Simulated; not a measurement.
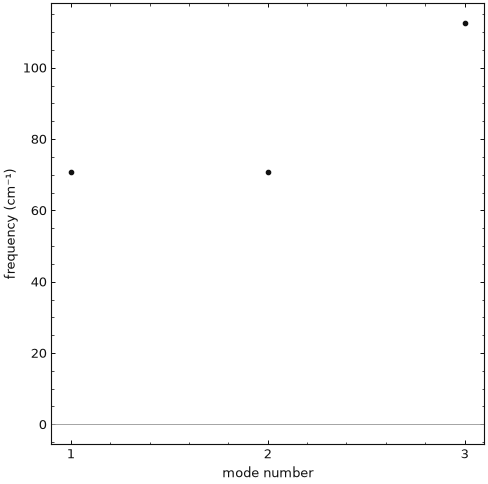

The picture above shows the zone-centre optical phonon frequencies (the three acoustic modes are left out).

Computed with an electronic-structure code: harmonic phonon frequencies at the zone centre with atoms at rest in the given cell, without the long-range term of polar modes, the three translations left out, imaginary frequencies are negative; plane waves with PAW datasets, Γ-centred k mesh. Level: PBEsol, no spin polarisation.

> For which of these solids was it computed?
A. CaH₂O₂, P-3m1 (No. 164), 10.5 Å³/atom
B. WC, P-6m2 (No. 187), 10.3 Å³/atom
C. Hf, P6_3/mmc (No. 194), 21.6 Å³/atom

C, Hf: modes from 70.7 to 112.4 cm⁻¹. The others give: WC, modes from 590.8 to 622.3 cm⁻¹; CaH₂O₂, modes from 248.0 to 3658.3 cm⁻¹.

For Hf, limits of the calculation: metal sensitive to the k mesh.

For WC, limits of the calculation: metal sensitive to the k mesh.

Timing: 3 timed runs behind this (PBEsol phonon) took 46 to 96 s of wall time each, on 1 to 2 threads of Intel Xeon 6975P-C (Granite Rapids) or Intel Xeon Platinum 8259CL (Skylake/Cascade Lake). The hosts were shared with other jobs. The program was a development build.
